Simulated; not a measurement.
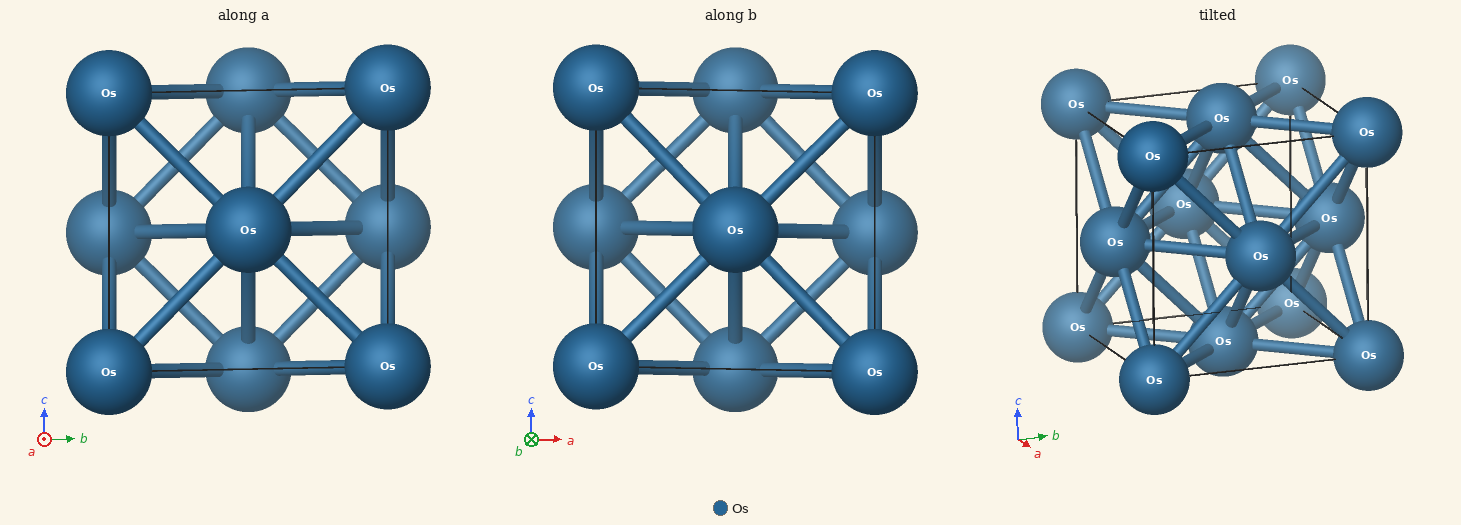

Structure drawing (ball-and-stick), viewed along the a axis, along the b axis and slightly off an axis. Thin lines show the drawn cell (a repeat of the simulation cell), with boundary atoms drawn in all their periodic places.

Cell dimensions are a = 3.846 Å, b = 3.846 Å, c = 3.846 Å, α = 88.84°, β = 91.16°, γ = 91.16°.

Question: How many atoms make up the cell?

Answer: 4 (osmium), counting shared atoms by their share.

Question: What extended units do the bonds make?

Answer: The bonds build a three-dimensional framework.

Question: From which higher-symmetry structure does this one deviate slightly?

Answer: Strictly the space group is R-3m (No. 166, within 0.01 Å). It is a distorted form of a face-centred cubic structure, space group Fm-3m (No. 225) within 0.25 Å: face-centred cubic (Cu type).

The cell started as a structure as deposited in the Crystallography Open Database. The cell was then strained or its atoms displaced on purpose. An electronic-structure calculation with the program was run on it.

Time and hardware: the PBE single point behind this needed 31 s of wall time on one thread (processor not recorded). The command was `dft run input.yaml --threads 1 --pin off --max-ram 1331MiB --backend cpu --events-out ev --progress --plain --runs-dir out`. The program was a development build.
